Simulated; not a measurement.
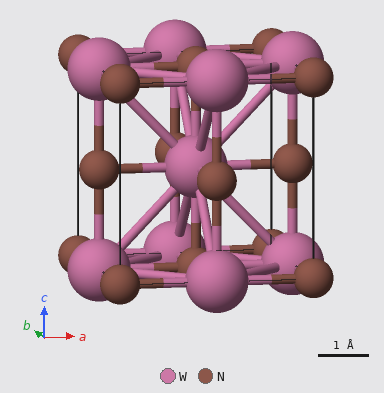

The crystal in a ball-and-stick representation, seen slightly off an axis. The edges of the conventional unit cell are marked. Cell: a = 4.005 Å, b = 4.005 Å, c = 4.111 Å, α = 90.00°, β = 90.00°, γ = 90.00°.

In words:

- Formula: W3N4.
- Space group: P4/mmm (No. 123). Lattice: primitive tetragonal.
- The cell has 7 atoms, namely 3 W, 4 N.
- Around each W lie eight W and six N (about 2.9 Å to W, 2.0 to 2.1 Å to N). N takes three kinds of site: 1c with six W in an octahedral arrangement at about 2.0 to 2.1 Å; 2e with four W in a square planar arrangement at about 2.0 to 2.1 Å; 1a with four W in a square planar arrangement at about 2.0 Å.
- The bonds build a three-dimensional framework.

The structure was taken from a structure as deposited in the Crystallography Open Database. The cell was then strained or its atoms displaced on purpose. The program was used for an electronic-structure calculation on it.

At this level of theory the run's own cell isn't at rest (compressed, at 59 GPa), so its distances can differ from those at equilibrium, the more so the softer the solid.

Time and hardware: the PBE single point behind this (7 atoms in its input) took 17 s of wall time on 2 threads of Intel Xeon at 2.5 GHz (Skylake/Cascade Lake), with a peak memory of 0.51 GiB. The host was shared, and the program was a development build.
